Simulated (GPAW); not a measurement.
# Al (Aluminum) (Fm-3m) in GPAW: equation of state

How stiff is Al (Aluminum) in PBEsol, and what volume does it want? The cell is scaled to several volumes.

All numbers are computed with GPAW 26.7.0; they aren't measurements. Logs are shortened: lines on timing, memory, paths and dates and some standing lists are left out, and cuts for length are marked. The log counts tension as positive stress, the text compression.

**Experimental background.**

“The interpretation of polycrystalline coherent inelastic neutron scattering from aluminium”, 2013, pmc:3831299 quotes, for a bulk crystal of Al: bulk modulus 76.9 GPa.

How close the calculation comes is told below.

### Step 1. The structure

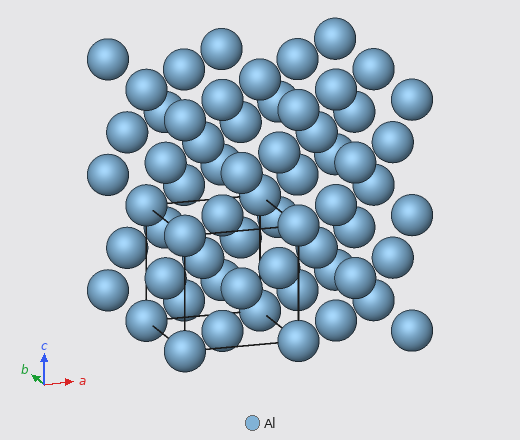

The structure, seen slightly off an axis (aluminium light blue).

### Step 2. Equation of state, PBEsol

run.py reads:

```python
from ase import Atoms
from ase.eos import EquationOfState
from ase.io import Trajectory
from ase.units import GPa
from gpaw import GPAW, PW, setup_paths

setup_paths.insert(0, '.')

atoms = Atoms(['Al'],
              cell=[[0.0, 2.024805, 2.024805],
                    [2.024805, 0.0, 2.024805],
                    [2.024805, 2.024805, 0.0]],
              scaled_positions=[[0.0, 0.0, 0.0]],
              pbc=True)

traj = Trajectory('eos.traj', 'w')
volumes, energies = [], []
for x in [0.94, 0.96, 0.98, 1.0, 1.02, 1.04, 1.06]:
    a = atoms.copy()
    a.set_cell(atoms.cell * x**(1 / 3), scale_atoms=True)
    calc = GPAW(mode=PW(600),
                xc='PBEsol',
                kpts={'size': (11, 11, 11), 'gamma': True},
                occupations={'name': 'fermi-dirac', 'width': 0.05},
                nbands=7,
                convergence={'density': 1e-05, 'energy': 1e-05},
                maxiter=150,
                txt=f'eos-{x:.2f}.txt')
    a.calc = calc
    energies.append(a.get_potential_energy(force_consistent=True))
    volumes.append(a.get_volume())
    p = -a.get_stress()[:3].mean() / GPa
    calc.write(f'eos-{x:.2f}.gpw')
    traj.write(a)
    print(f'{x:.2f} {volumes[-1]:10.4f} A^3 {energies[-1]:14.6f} eV {p:9.3f} GPa', flush=True)

v0, e0, B = EquationOfState(volumes, energies, eos='birchmurnaghan').fit()
print(f'V0 = {v0:.4f} A^3, E0 = {e0:.6f} eV, B0 = {B / GPa:.2f} GPa')
```

Potentials or basis: PAW data sets generated in the run's folder for this functional, pw.

On the command line:

```bash
> gpaw-setup -f PBEsol Al
> OMP_NUM_THREADS=1 python run.py
```

Output:

```text
__  _  _
 | _ |_)|_||  |
 |__||  | ||/\| - 26.7.0

Input parameters:
  mode=PW(ecut=600.0),
  convergence={'density': 1e-05, 'energy': 1e-05},
  kpts=MonkhorstPack(size=(11, 11, 11), gamma=True),
  maxiter=150,
  nbands=7,
  occupations=Occupations(name='fermi-dirac', width=0.05),
  xc=XC(name='PBEsol')

Diagonalizing LCAO Hamiltonian
Converting LCAO to pw mode

       Al

Atoms  # Å, Bohr magnetons
|   | symbol |        x |        y |        z |    initial magnetic moments |
|---|--------|----------|----------|----------|-----------------------------|
| 0 |     Al | 0.000000 | 0.000000 | 0.000000 | ( 0.0000,  0.0000,  0.0000) |

Unit cell  # Å
| periodic |        x |        y |        z |  lengths |    angles |
|----------|----------|----------|----------|----------|-----------|
|      yes | 0.000000 | 1.983471 | 1.983471 | 2.805051 | 60.000000 |
|      yes | 1.983471 | 0.000000 | 1.983471 | 2.805051 | 60.000000 |
|      yes | 1.983471 | 1.983471 | 0.000000 | 2.805051 | 60.000000 |

Number of symmetries: 48
Symmetry operations  # r_c * U_cc + t_c -> r_c
|    | kind |            matrix            |
|----|------|------------------------------|
|  0 |  σ   |  1, 0, 0,  1, 0,-1,  1,-1, 0 |
|  1 |  C2  |  1, 0, 0,  1,-1, 0,  1, 0,-1 |
|  2 |  E   |  1, 0, 0,  0, 1, 0,  0, 0, 1 |
|  3 |  σ   |  1, 0, 0,  0, 0, 1,  0, 1, 0 |
|  4 |  C4  |  1, 0,-1,  1, 0, 0,  1,-1, 0 |
|  5 |  S6  |  1, 0,-1,  1,-1, 0,  1, 0, 0 |
|  6 |  σ   |  1, 0,-1,  0, 1,-1,  0, 0,-1 |
|  7 |  C3  |  1, 0,-1,  0, 0,-1,  0, 1,-1 |
|  8 |  S6  |  1,-1, 0,  1, 0, 0,  1, 0,-1 |
|  9 |  C4  |  1,-1, 0,  1, 0,-1,  1, 0, 0 |
| 10 |  C3  |  1,-1, 0,  0,-1, 1,  0,-1, 0 |
| 11 |  σ   |  1,-1, 0,  0,-1, 0,  0,-1, 1 |
| 12 |  σ   |  0, 1, 0,  1, 0, 0,  0, 0, 1 |
| 13 |  C4  |  0, 1, 0,  0, 1,-1, -1, 1, 0 |
| 14 |  C3  |  0, 1, 0,  0, 0, 1,  1, 0, 0 |
| 15 |  S6  |  0, 1, 0, -1, 1, 0,  0, 1,-1 |
| 16 |  C2  |  0, 1,-1,  1, 0,-1,  0, 0,-1 |
| 17 |  σ   |  0, 1,-1,  0, 1, 0, -1, 1, 0 |
| 18 |  S4  |  0, 1,-1,  0, 0,-1,  1, 0,-1 |
| 19 |  C4  |  0, 1,-1, -1, 1, 0,  0, 1, 0 |
| 20 |  C3  |  0, 0, 1,  1, 0, 0,  0, 1, 0 |
| 21 |  σ   |  0, 0, 1,  0, 1, 0,  1, 0, 0 |
| 22 |  S6  |  0, 0, 1,  0,-1, 1, -1, 0, 1 |
| 23 |  C4  |  0, 0, 1, -1, 0, 1,  0,-1, 1 |
| 24 |  S4  |  0, 0,-1,  1, 0,-1,  0, 1,-1 |
| 25 |  C3  |  0, 0,-1,  0, 1,-1,  1, 0,-1 |
| 26 |  C2  |  0, 0,-1,  0,-1, 0, -1, 0, 0 |
| 27 |  S6  |  0, 0,-1, -1, 0, 0,  0,-1, 0 |
| 28 |  S4  |  0,-1, 1,  1,-1, 0,  0,-1, 0 |
| 29 |  C4  |  0,-1, 1,  0, 0, 1, -1, 0, 1 |
| 30 |  C2  |  0,-1, 1,  0,-1, 0,  1,-1, 0 |
| 31 |  σ   |  0,-1, 1, -1, 0, 1,  0, 0, 1 |
| 32 |  C3  |  0,-1, 0,  1,-1, 0,  0,-1, 1 |
| 33 |  S6  |  0,-1, 0,  0, 0,-1, -1, 0, 0 |
| 34 |  S4  |  0,-1, 0,  0,-1, 1,  1,-1, 0 |
| 35 |  C2  |  0,-1, 0, -1, 0, 0,  0, 0,-1 |
| 36 |  C2  | -1, 1, 0,  0, 1, 0,  0, 1,-1 |
| 37 |  S6  | -1, 1, 0,  0, 1,-1,  0, 1, 0 |
| 38 |  S4  | -1, 1, 0, -1, 0, 1, -1, 0, 0 |
| 39 |  C3  | -1, 1, 0, -1, 0, 0, -1, 0, 1 |
| 40 |  S6  | -1, 0, 1,  0, 0, 1,  0,-1, 1 |
| 41 |  C2  | -1, 0, 1,  0,-1, 1,  0, 0, 1 |
| 42 |  C3  | -1, 0, 1, -1, 1, 0, -1, 0, 0 |
| 43 |  S4  | -1, 0, 1, -1, 0, 0, -1, 1, 0 |
| 44 |  C2  | -1, 0, 0,  0, 0,-1,  0,-1, 0 |
| 45 |  i   | -1, 0, 0,  0,-1, 0,  0, 0,-1 |
| 46 |  σ   | -1, 0, 0, -1, 1, 0, -1, 0, 1 |
| 47 |  C2  | -1, 0, 0, -1, 0, 1, -1, 1, 0 |

BZ-sampling:
  Number of BZ points: 1331
  Number of IBZ points: 56

  Monkhorst-Pack size: [11, 11, 11]
  Monkhorst-Pack shift: [0, 0, 0]

K-points  # in reciprocal-cell coordinates
|     |                                coordinates |     weight |
|-----|--------------------------------------------|------------|
|   0 | (  0.00000000,   0.00000000,   0.00000000) | 0.00075131 |
|   1 | (  0.09090909,   0.09090909,   0.00000000) | 0.00450789 |
|   2 | (  0.09090909,   0.09090909,   0.09090909) | 0.00601052 |
|   3 | (  0.18181818,   0.09090909,   0.09090909) | 0.00901578 |
|   4 | (  0.18181818,   0.18181818,   0.00000000) | 0.00450789 |
|   5 | (  0.18181818,   0.18181818,   0.09090909) | 0.01803156 |
|   6 | (  0.18181818,   0.18181818,   0.18181818) | 0.00601052 |
|   7 | (  0.27272727,   0.18181818,   0.09090909) | 0.01803156 |
|   8 | (  0.27272727,   0.18181818,   0.18181818) | 0.01803156 |
|   9 | (  0.27272727,   0.27272727,   0.00000000) | 0.00450789 |
| ... |                                            |            |
|  55 | (  0.45454545,   0.45454545,   0.45454545) | 0.00601052 |

Plane wave coefficients: 534
Cutoff: 600.0 eV

Spin-components: 1 (collinear spins)
Bands:           7
Projectors:      5
Spin-degeneracy: 2
Datatype:        complex128

Parallelization:
  kpt:    1
  domain: 1
  band:   1

Density:
  Valence electrons: 3.0
  Components: 1
  Grid points: [16 16 16]
  Charge: 0.0  # |e|

Potential:
  Grid points: [16 16 16]

species:
  Al:
    name:    Aluminium
    Z:       13.0
    valence: 3
    core:    10
    charge:  0.0  # [|e|]
    compensation charges:
      type: gauss
      rc: 0.34  # [Å]
      lmax: 2
    cutoffs:
      filter: 1.91  # [Å]
      core: 2.36  # [Å]
    projectors
    | kind |    occ | energy [eV] | rcut [Å] |
    |------|--------|-------------|----------|
    |   3s |  2.000 |      -7.715 |    1.085 |
    |   3p |  1.000 |      -2.689 |    1.085 |
    |    s |        |      19.497 |    1.085 |
    |    p |        |      24.522 |    1.085 |
    |    d |        |       0.000 |    1.085 |

    Using partial waves for Al as LCAO basis

Reference energy: -6590.127727  # eV

eigensolver:
  PPCG
  Converge bands: occupied
  niter=2

density mixing:
  MSR1-Mixer
  Pratt-step length: 0.05
  Maximum mixing coefficient: 0.75
  Old densities: 10
  SVD Regularization: 0.005
  Good broyden scale: 1.0
  Trust region scale: 1.0
  Backstep threshold: 4.0
  History deletion threshold: 6.0
  Fourier metric: weight=20.0, sigma=0.015

occupation numbers:
  Fermi-Dirac:
    width: 0.0500  # eV

poisson solver:
  ecut: 4800.0  # eV

xc functional:
  name: PBEsol with 2 nearest neighbor stencil

convergence criteria:
- Maximum integral of absolute [dens]ity change: 1e-05 electrons / valence electron
- Maximum [total energy] change in last 3 cyles: 1e-05 eV / valence electron
- Maximum integral of absolute [eigenst]ate change: 4e-08 eV^2 / valence electron
maximum number of iterations: 150

SCF iterations
|iter     | |      energy | eigst |  dens |
|---------|-|-------------|-------|-------|
|iter:   1| |   -4.086568 | -0.23 |       |
|iter:   2| |   -4.086715 | -3.48 | -0.99 |
|iter:   3| |   -4.086556 | -3.16 | -1.01 |
|iter:   4| |   -4.086937 | -3.93 | -1.57 |
|iter:   5| |   -4.086946 | -6.17 | -2.96 |
|iter:   6| |   -4.086948c| -6.71 | -3.38 |
|iter:   7| |   -4.086948c| -8.79c| -4.65 |
|iter:   8| |   -4.086948c| -9.57c| -5.18c|

Converged in 8 steps
Energy contributions relative to reference atoms: (reference = -6590.127727)

Energy contributions:
  Kinetic:           6.102753
  Coulomb:          -3.663759
  Zero:             -0.008530
  External:          0.000000
  Xc:               -6.515481
  Entropy:          -0.003864
  Spinorbit:         0.000000
  ----------------------------
  Free energy:      -4.088880
  Extrapolated:     -4.086948

dipole moment: (-6.812661, -6.812661, -6.812661)  # |e|*Ang

Fermi level: 7.644
Eigenvalues  # (at kpt = [0.000, 0.000, 0.000])
| band index |      eig [eV] | occ [0-2] |
|------------|---------------|-----------|
|          0 |        -3.877 |     2.000 |
|          1 |        20.581 |     0.000 |
|          2 |        20.581 |     0.000 |
|          3 |        20.581 |     0.000 |
|          4 |        22.482 |     0.000 |
|          5 |        22.482 |     0.000 |
|          6 |        22.482 |     0.000 |

No gap
No difference between direct/indirect transitions

Stress tensor  # eV/Ang^3
|         x |         y |         z |
|-----------|-----------|-----------|
| -0.022486 | -0.000000 | -0.000000 |
| -0.000000 | -0.022486 |  0.000000 |
| -0.000000 |  0.000000 | -0.022486 |

# Writing to eos-0.94.gpw (mode='')
```

Run time: 30 s. Hardware: 1 thread of Arm Neoverse V2, shared host; peak memory 0.17 GiB.

Results:

- Equilibrium volume: 16.24 Å³/atom
- Bulk modulus: 84 GPa
- Pressure derivative of the bulk modulus: 4.5

Energy against volume, from the lowest point:
| volume (Å³/atom) | energy (meV/atom) |
| --- | --- |
| 15.607 | 6.84 |
| 15.939 | 1.46 |
| 16.271 | 0.00 |
| 16.603 | 2.05 |
| 16.935 | 7.23 |
| 17.267 | 15.23 |
| 17.599 | 25.73 |

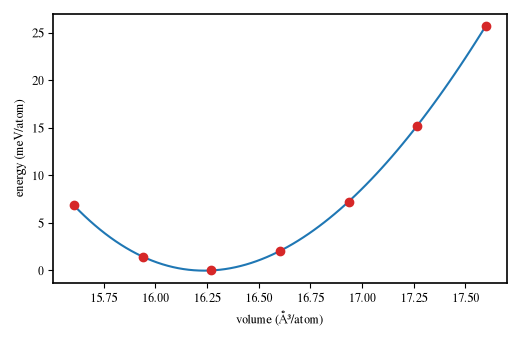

E(V) and its fit.

### Step 3. Comparison with measurements

Step 2. Against the measured bulk modulus of Al, 76.9 GPa (quoted in “The interpretation of polycrystalline coherent inelastic neutron scattering from aluminium”, 2013, pmc:3831299), the calculated 84 GPa is off by +8.7 %. The fit is for a static lattice scaled at fixed shape and fixed fractional positions. The cell as given is a measured one (16.60 Å³/atom); PBEsol puts the equilibrium volume -2.2 % from it, thermal expansion not counted.
